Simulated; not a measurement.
System: a slab cut from VO₂ (slab content V₆O₁₂), space group P4_2/mnm (No. 136).

Starting cell:
```
CELL_PARAMETERS angstrom
4.53610 0.00000 0.00000
0.00000 4.53610 0.00000
0.00000 0.00000 2.80230
ATOMIC_POSITIONS crystal
V 0.00000 0.00000 0.00000
V 0.50000 0.50000 0.50000
O 0.29890 0.29890 0.00000
O 0.20110 0.79890 0.50000
O 0.70110 0.70110 0.00000
O 0.79890 0.20110 0.50000
```

How it was computed, with an electronic-structure code: spacing and rumpling of the atomic planes of a slab cut from the relaxed bulk cell along the Miller plane (conventional indices), bottom to top, after all atoms relax, plane waves with PAW datasets, Γ-centred k mesh. Level: PBEsol, collinear spin.

```csv
setting,value
space group in which the indices count,136
Miller index h,1
Miller index k,0
Miller index l,0
top plane,O
bottom plane,V
planes,18
surface cell,"(1, 1)"
slab thickness as cut,12.7 Å
vacuum,15 Å
surface area,12.71 Å²
surface a,2.802 Å
surface b,4.536 Å
surface angle,90 °
slab atoms,18
wave cutoff,420 eV
k mesh,12×8×1
occupations,Gaussian
smearing width,0.1 eV
boundary,dipole corrected
```

Predict the spacing change of each pair of planes. The cases: 1–2; 2–3; 3–4; 4–5; 5–6; 6–7; 7–8; 8–9; 9–10; 10–11; 11–12; 12–13; 13–14; 14–15; 15–16; 16–17; 17–18.

The least value, −0.580 Å, is that of 1–2, and the largest, 0.360 Å, that of 15–16.

| pair of planes | spacing change (Å) | spacing to next (Å) | content of the two planes |
| --- | --- | --- | --- |
| 1–2 | −0.580 | 0.332 | V and O |
| 2–3 | 0.296 | 0.740 | O and O |
| 3–4 | 0.151 | 1.064 | O and V |
| 4–5 | −0.236 | 0.676 | V and O |
| 5–6 | 0.152 | 0.596 | O and O |
| 6–7 | 0.065 | 0.977 | O and V |
| 7–8 | −0.145 | 0.767 | V and O |
| 8–9 | 0.097 | 0.541 | O and O |
| 9–10 | 0.046 | 0.958 | O and V |
| 10–11 | −0.140 | 0.772 | V and O |
| 11–12 | 0.122 | 0.566 | O and O |
| 12–13 | 0.142 | 1.054 | O and V |
| 13–14 | −0.321 | 0.591 | V and O |
| 14–15 | 0.240 | 0.684 | O and O |
| 15–16 | 0.360 | 1.272 | O and V |
| 16–17 | −0.487 | 0.425 | V and O |
| 17–18 | 0.194 | 0.638 | O and O |

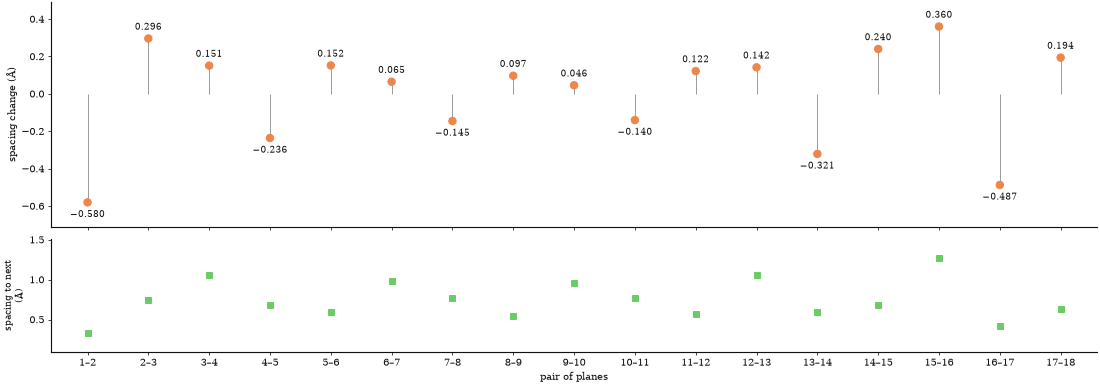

Note: another magnetic order may lie lower; the slab's middle relaxes too; xc potential rough in thin density.

Wall-clock times: PBEsol cell relaxation (6 atoms), 1.9 min; PBEsol single point (2 runs, 6 to 18 atoms), 20 s to 5.7 min each; PBEsol relaxation (18 atoms), 39 min. They ran on 2 threads of Arm Neoverse V2 or Intel Xeon Platinum 8259CL (Skylake/Cascade Lake). Launch command: `dft run input.yaml --threads 2 --pin off --max-ram 5120MiB --backend cpu --events-out ev --progress --plain --runs-dir out`. The times give a sense of scale, and aren't a controlled comparison. The hosts were shared with other jobs. The program was a development build.
